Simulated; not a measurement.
Crystal: ScTe, a calculation's input that goes back to an entry of the Crystallography Open Database (an earlier step may have relaxed or displaced it).

```cif
data_structure
_symmetry_space_group_name_H-M 'P6_3/mmc'
_symmetry_Int_Tables_number 194
_cell_length_a 4.1220
_cell_length_b 4.1220
_cell_length_c 6.7350
_cell_angle_alpha 90.000
_cell_angle_beta 90.000
_cell_angle_gamma 120.000
_cell_volume 99.10
loop_
_atom_site_label
_atom_site_type_symbol
_atom_site_symmetry_multiplicity
_atom_site_Wyckoff_symbol
_atom_site_fract_x
_atom_site_fract_y
_atom_site_fract_z
_atom_site_occupancy
Sc1 Sc 2 a 0.00000 0.00000 0.00000 1
Te1 Te 2 c 0.33333 0.66667 0.25000 1
```

Q: What does its first Brillouin zone look like, and which path through it is standard?

A: It has a primitive hexagonal lattice (hP; extended symbol hP2). The zone is a hexagonal prism in its combinatorial type: 8 faces (6 with 4 edges, 2 with 6 edges), 18 edges, 12 vertices. Path: Γ–M–K–Γ–A–L–H–A | L–M | H–K.

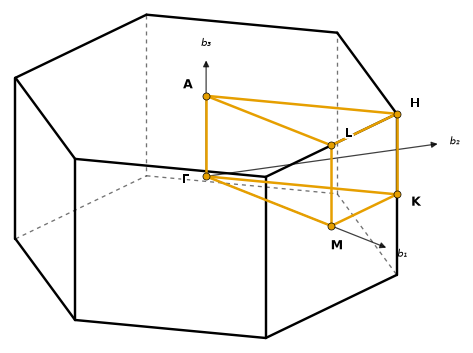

Labels and path follow the convention of Hinuma et al. (2017), as computed by seekpath; the arrows show the directions of the reciprocal primitive vectors b₁, b₂, b₃, in which coordinates are given; lengths include the factor 2π.

| point | k₁ | k₂ | k₃ | length of k (1/Å) |
| --- | --- | --- | --- | --- |
| Γ | 0 | 0 | 0 | 0.000 |
| A | 0 | 0 | 1/2 | 0.466 |
| K | 1/3 | 1/3 | 0 | 1.016 |
| H | 1/3 | 1/3 | 1/2 | 1.118 |
| M | 1/2 | 0 | 0 | 0.880 |
| L | 1/2 | 0 | 1/2 | 0.996 |

The LDA single point behind this (4 atoms in its input) took 24 s of wall time on one thread (processor not recorded). The program was a development build.
